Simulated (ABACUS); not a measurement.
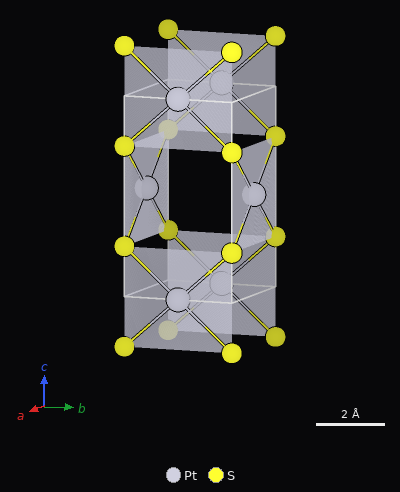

The structure (polyhedral view of the cell of the calculation, seen slightly off an axis; polyhedra are completed across the faces of the cell). An atom can appear more than once, as a periodic image.

**Single-point calculation at one volume of an equation of state, with input and output: PtS (part 1 of 2)**

- system: PtS (4 atoms in the cell)
- method: Kohn-Sham DFT of a periodic cell, PBEsol, PseudoDojo NC SR 0.4.1 PBEsol standard, no spin polarisation (ABACUS 3.10.1)

The structure derives from a Materials Project entry. It belongs to a series of runs on one base structure; here: volume scaled by 0.94.

The program's output:
```
ABACUS v3.10.1

               Atomic-orbital Based Ab-initio Computation at UStc

 ------------------------------------------------------------------------------------

 READING GENERAL INFORMATION
                           global_out_dir = OUT.PtS/
                           global_in_card = INPUT
                               pseudo_dir = ./
                              orbital_dir =
                                    DSIZE = 4
                                    GSIZE = 1

 READING UNITCELL INFORMATION
                                    ntype = 2
                  lattice constant (Bohr) = 1.88973
              lattice constant (Angstrom) = 1

 READING ATOM TYPE 1
                               atom label = Pt
                      L=0, number of zeta = 1
                      L=1, number of zeta = 1
                      L=2, number of zeta = 1
             number of atom for this type = 2

 READING ATOM TYPE 2
                               atom label = S
                      L=0, number of zeta = 1
                      L=1, number of zeta = 1
                      L=2, number of zeta = 1
             number of atom for this type = 2

                        TOTAL ATOM NUMBER = 4
DIRECT COORDINATES
    atom                   x                   y                   z     mag                  vx                  vy                  vz
taud_Pt1            0.0000000000        0.5000000000        0.0000000000  0.0000        0.0000000000        0.0000000000        0.0000000000
taud_Pt2            0.5000000000        0.0000000000        0.5000000000  0.0000        0.0000000000        0.0000000000        0.0000000000
taud_S1            0.0000000000        0.0000000000        0.2500000000  0.0000        0.0000000000        0.0000000000        0.0000000000
taud_S2            0.0000000000        0.0000000000        0.7500000000  0.0000        0.0000000000        0.0000000000        0.0000000000

                          Volume (Bohr^3) = 473.776
                             Volume (A^3) = 70.2063

 Lattice vectors: (Cartesian coordinate: in unit of a_0)
             +3.42313                  +0                  +0
                   +0            +3.42313                  +0
                   +0                  +0            +5.99144
 Reciprocal vectors: (Cartesian coordinate: in unit of 2 pi/a_0)
            +0.292131                  -0                  +0
                   -0           +0.292131                  -0
                   +0                  -0           +0.166905
 The esolver type has been set to : ksdft_pw

                PAO radial cut off (Bohr) = 7

 Read in pseudopotential file is Pt.upf
                     pseudopotential type = NC
          exchange-correlation functional = PBESOL
                 nonlocal core correction = 1
                        valence electrons = 18
                                     lmax = 3
                           number of zeta = 4
                     number of projectors = 8
                           L of projector = 0
                           L of projector = 0
                           L of projector = 1
                           L of projector = 1
                           L of projector = 2
                           L of projector = 2
                           L of projector = 3
                           L of projector = 3
                PAO radial cut off (Bohr) = 7

 Read in pseudopotential file is S.upf
                     pseudopotential type = NC
          exchange-correlation functional = PBESOL
                 nonlocal core correction = 1
                        valence electrons = 6
                                     lmax = 2
                           number of zeta = 2
                     number of projectors = 6
                           L of projector = 0
                           L of projector = 0
                           L of projector = 1
                           L of projector = 1
                           L of projector = 2
                           L of projector = 2
     initial pseudo atomic orbital number = 28

 SETUP THE ELECTRONS NUMBER
            electron number of element Pt = 18
      total electron number of element Pt = 36
             electron number of element S = 6
       total electron number of element S = 12
            AUTOSET number of electrons:  = 48
                           occupied bands = 24
                                   NBANDS = 29
                                   NLOCAL = 36

%%%%%%%%%%%%%%%%%%%%%%%%%%%%%%%%%%%%%%%%%%%%%%%%%%%%%%%%%%%%%%%%%%%%%%%%%%%%%%%%%%%%%%%%%%%%%%%%%%%%%%%%%%
 Warning: the number of valence electrons in pseudopotential > 10 for Pt: [Xe] 4f14 5d9 6s1
 Pseudopotentials with additional electrons can yield (more) accurate outcomes, but may be less efficient.
 If you're confident that your chosen pseudopotential is appropriate, you can safely ignore this warning.
%%%%%%%%%%%%%%%%%%%%%%%%%%%%%%%%%%%%%%%%%%%%%%%%%%%%%%%%%%%%%%%%%%%%%%%%%%%%%%%%%%%%%%%%%%%%%%%%%%%%%%%%%%

 SETUP THE PLANE WAVE BASIS
 energy cutoff for charge/potential (unit:Ry) = 336
            fft grid for charge/potential = [ 40, 40, 72 ]
                        fft grid division = [ 1, 1, 1 ]
        big fft grid for charge/potential = [ 40, 40, 72 ]
                                     nbxx = 115200
                                     nrxx = 115200

 SETUP PLANE WAVES FOR CHARGE/POTENTIAL
                    number of plane waves = 49279
                         number of sticks = 1117

 PARALLEL PW FOR CHARGE/POTENTIAL
     PROC   COLUMNS(POT)             PW
        1           1117          49279
 --------------- sum -------------------
        1           1117          49279
                            number of |g| = 3067
                                  max |g| = 30.3811
                                  min |g| = 0

----------- Double Check Mixing Parameters Begin ------------
mixing_type: broyden
mixing_beta: 0.7
mixing_gg0: 1
mixing_gg0_min: 0.1
mixing_ndim: 8
----------- Double Check Mixing Parameters End ------------

 LATTICE VECTORS: (CARTESIAN COORDINATE: IN UNIT OF A0)
             +3.42313                  +0                  +0
                   +0            +3.42313                  +0
                   +0                  +0            +5.99144
                       right hand lattice = 1
                                   NORM_A = 3.42313
                                   NORM_B = 3.42313
                                   NORM_C = 5.99144
                           ALPHA (DEGREE) = 90
                           BETA  (DEGREE) = 90
                           GAMMA (DEGREE) = 90

 The lattice vectors have been changed (STRU_SIMPLE.cif)

(for optimal symmetric configuration:)
                             BRAVAIS TYPE = 5
                     BRAVAIS LATTICE NAME = 05. Tetrogonal P (simple)
                                    ibrav = 5
                                    IBRAV = 5
                                  BRAVAIS = SIMPLE TETROGONAL CELL
                       LATTICE CONSTANT A = 3.42313
                                C/A RATIO = 1.75028
Original cell was already a primitive cell.
                        ROTATION MATRICES = 16
              PURE POINT GROUP OPERATIONS = 8
                   SPACE GROUP OPERATIONS = 16
                                       C2 = 3
                                       C3 = 0
                                       C4 = 0
                                       C6 = 0
                                       S1 = 3
                                       S3 = 0
                                       S4 = 0
                                       S6 = 0
                              POINT GROUP = D_2h
               POINT GROUP IN SPACE GROUP = D_4h

 SETUP K-POINTS
                                    nspin = 1
                   Input type of k points = Monkhorst-Pack(Gamma)
                                   nkstot = 320
                       right hand lattice = 1
(for reciprocal lattice: )
                             BRAVAIS TYPE = 5
                     BRAVAIS LATTICE NAME = 05. Tetrogonal P (simple)
                                    ibrav = 5
                       right hand lattice = 1
(for k-lattice: )
                             BRAVAIS TYPE = 5
                     BRAVAIS LATTICE NAME = 05. Tetrogonal P (simple)
                                    ibrav = 5
                       right hand lattice = 1
                        ROTATION MATRICES = 16
                               nkstot_ibz = 45
K-POINTS REDUCTION ACCORDING TO SYMMETRY
     IBZ    DIRECT_X    DIRECT_Y    DIRECT_Z  WEIGHT  ibz2bz
       1  0.00000000  0.00000000  0.00000000  0.0031       0
       2  0.12500000  0.00000000  0.00000000  0.0125       1
       3  0.25000000  0.00000000  0.00000000  0.0125       2
       4  0.37500000  0.00000000  0.00000000  0.0125       3
       5  0.50000000  0.00000000  0.00000000  0.0063       4
       6  0.12500000  0.12500000  0.00000000  0.0125       9
       7  0.25000000  0.12500000  0.00000000  0.0250      10
       8  0.37500000  0.12500000  0.00000000  0.0250      11
       9  0.50000000  0.12500000  0.00000000  0.0125      12
      10  0.25000000  0.25000000  0.00000000  0.0125      18
      11  0.37500000  0.25000000  0.00000000  0.0250      19
      12  0.50000000  0.25000000  0.00000000  0.0125      20
      13  0.37500000  0.37500000  0.00000000  0.0125      27
      14  0.50000000  0.37500000  0.00000000  0.0125      28
      15  0.50000000  0.50000000  0.00000000  0.0031      36
      16  0.00000000  0.00000000  0.20000000  0.0063      64
      17  0.12500000  0.00000000  0.20000000  0.0250      65
      18  0.25000000  0.00000000  0.20000000  0.0250      66
      19  0.37500000  0.00000000  0.20000000  0.0250      67
      20  0.50000000  0.00000000  0.20000000  0.0125      68
      21  0.12500000  0.12500000  0.20000000  0.0250      73
      22  0.25000000  0.12500000  0.20000000  0.0500      74
      23  0.37500000  0.12500000  0.20000000  0.0500      75
      24  0.50000000  0.12500000  0.20000000  0.0250      76
      25  0.25000000  0.25000000  0.20000000  0.0250      82
      26  0.37500000  0.25000000  0.20000000  0.0500      83
      27  0.50000000  0.25000000  0.20000000  0.0250      84
      28  0.37500000  0.37500000  0.20000000  0.0250      91
      29  0.50000000  0.37500000  0.20000000  0.0250      92
      30  0.50000000  0.50000000  0.20000000  0.0063     100
[... 15 further k points ...]

                               nkstot now = 45
[... K-POINTS DIRECT COORDINATES: 45 rows ...]

           k-point number in this process = 12
       minimum distributed K point number = 11
[... stars of the k points ...]

[... K-POINTS CARTESIAN COORDINATES: 12 rows ...]

[... K-POINTS DIRECT COORDINATES: 12 rows ...]

 SETUP PLANE WAVES FOR WAVE FUNCTIONS
     energy cutoff for wavefunc (unit:Ry) = 84
              fft grid for wave functions = [ 40, 40, 72 ]
                    number of plane waves = 7251
                         number of sticks = 305

 PARALLEL PW FOR WAVE FUNCTIONS
     PROC   COLUMNS(POT)             PW
        1            305           7251
 --------------- sum -------------------
        1            305           7251

 SETUP NONLOCAL PSEUDOPOTENTIALS IN PLANE WAVE BASIS
 Pt non-local projectors:
 projector 1 L=0
 projector 2 L=0
 projector 3 L=1
 projector 4 L=1
 projector 5 L=2
 projector 6 L=2
 projector 7 L=3
 projector 8 L=3
 S non-local projectors:
 projector 1 L=0
 projector 2 L=0
 projector 3 L=1
 projector 4 L=1
 projector 5 L=2
 projector 6 L=2
      TOTAL NUMBER OF NONLOCAL PROJECTORS = 100

 Init Non-Local PseudoPotential table :
 Init Non-Local-Pseudopotential done.

                                     npwx = 6183

 Make real space PAO into reciprocal space.
       max mesh points in Pseudopotential = 701
     dq(describe PAO in reciprocal space) = 0.01
                                    max q = 1104

 number of pseudo atomic orbitals for Pt is 4
WARNING: norm of atomic wavefunction # 3 of atomic type Pt is 0.999889, renormalized
WARNING: norm of atomic wavefunction # 4 of atomic type Pt is 0.997658, renormalized

 number of pseudo atomic orbitals for S is 2
WARNING: norm of atomic wavefunction # 1 of atomic type S is 0.999996, renormalized
WARNING: norm of atomic wavefunction # 2 of atomic type S is 0.999702, renormalized

 -------------------------------------------
 SELF-CONSISTENT
 -------------------------------------------
                                 init_chg = atomic

 PW ALGORITHM --------------- ION=   1  ELEC=   1--------------------------------

 Notice: Threshold on eigenvalues was too large.
 hsover_error=0.48 > DRHO=0.329433
 Origin diag ethr = 0.01
 New diag ethr = 0.000686319

 Density error is 0.317107823712
                          Error Threshold = 0.000686318676608
----------------------------------------------------------
     Energy           Rydberg                 eV
----------------------------------------------------------
 E_KohnSham     -566.2931374802      -7704.8134080282
 E_Harris       -575.2642695835      -7826.8719221438
 E_Fermi        1.0457027608         14.2275159614
----------------------------------------------------------

 PW ALGORITHM --------------- ION=   1  ELEC=   2--------------------------------

 Density error is 0.296249682575
                          Error Threshold = 0.000660641299399
----------------------------------------------------------
     Energy           Rydberg                 eV
----------------------------------------------------------
 E_KohnSham     -566.3605294277      -7705.7303225138
 E_Harris       -557.2632435722      -7581.9553985441
 E_Fermi        0.9602228572         13.0645022078
----------------------------------------------------------

 PW ALGORITHM --------------- ION=   1  ELEC=   3--------------------------------

 Density error is 0.00290389422048
                          Error Threshold = 0.000617186838698
----------------------------------------------------------
     Energy           Rydberg                 eV
----------------------------------------------------------
 E_KohnSham     -566.4225302777      -7706.5738873544
 E_Harris       -566.8940781514      -7712.9896253157
 E_Fermi        1.0170324249         13.8374360298
----------------------------------------------------------

 PW ALGORITHM --------------- ION=   1  ELEC=   4--------------------------------
```

Time and hardware: the PBEsol equation of state behind this (4 atoms in its input) took 31 s on 4 MPI ranks of Intel Xeon 6975P-C (Granite Rapids). Launch command: `OMP_NUM_THREADS=1 mpirun -np 4 abacus > log`. The host was shared with other jobs.
